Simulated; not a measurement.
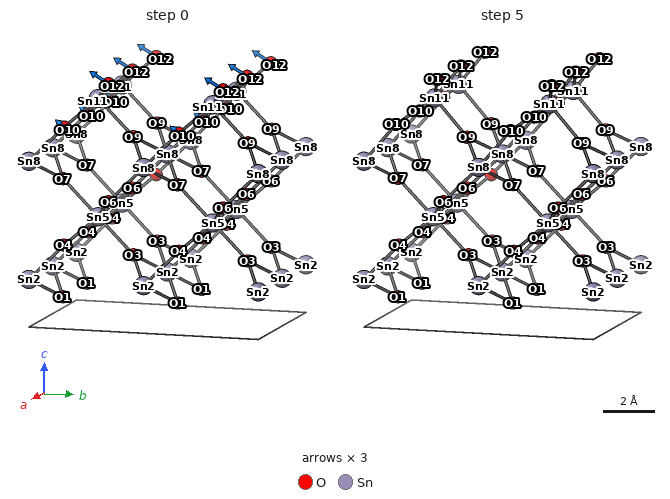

The structure of a slab of composition SnO$_{2}$ (cut from the Pnnm phase) before (left) and after (right) a constrained relaxation, at one scale. The blue arrows give the displacements, magnified 3 times.

Style: ball-and-stick. Shown: the 2 × 2 repeat of the cell, outlined in the plane, without the vacuum, slightly off an axis.

Case: clean slab, lower half held. The slab is the (1 0 0) face of SnO2. 6 atoms are held fixed.

These are results of DFT PBEsol, scalar-relativistic, plane waves, PAW, not measurements. Set-up: plane-wave cutoff 420 eV; k-point mesh 8 × 6 × 1; occupations gaussian; smearing width 0.05 eV; no spin polarisation; dipole correction; atoms relaxed in a fixed cell; force threshold 0.03 eV/Å; at most 70 steps.

Describe what moved and what it gained.

The atom that moves furthest is O12 (0.31 Å at 60° to the normal (+c side)). Largest moves by element: O 0.31 Å, Sn 0.07 Å. The lattice vectors keep their values. Among the contacts that change: O10–Sn11 2.070 → 2.134 Å, Sn11–O12 2.070 → 2.009 Å, O9–Sn11 2.066 → 2.032 Å, Sn8–O10 2.066 → 2.046 Å. Bond angles that change, for instance: O10–Sn11–O12 180.0° → 165.0°, O9–Sn11–O12 90.0° → 101.1°, O12–Sn11–O12 101.7° → 106.1°. After 5 geometry steps the energy has fallen by 0.278 eV per cell of the calculation. The largest force component left free by the constraints goes from 2.3 to 0.0082 eV/Å. The run took 5.7 min on 2 threads of Intel(R) Xeon(R) Processor @ 2.50GHz (Skylake/Cascade Lake) (shared host), peak memory 0.84 GiB.
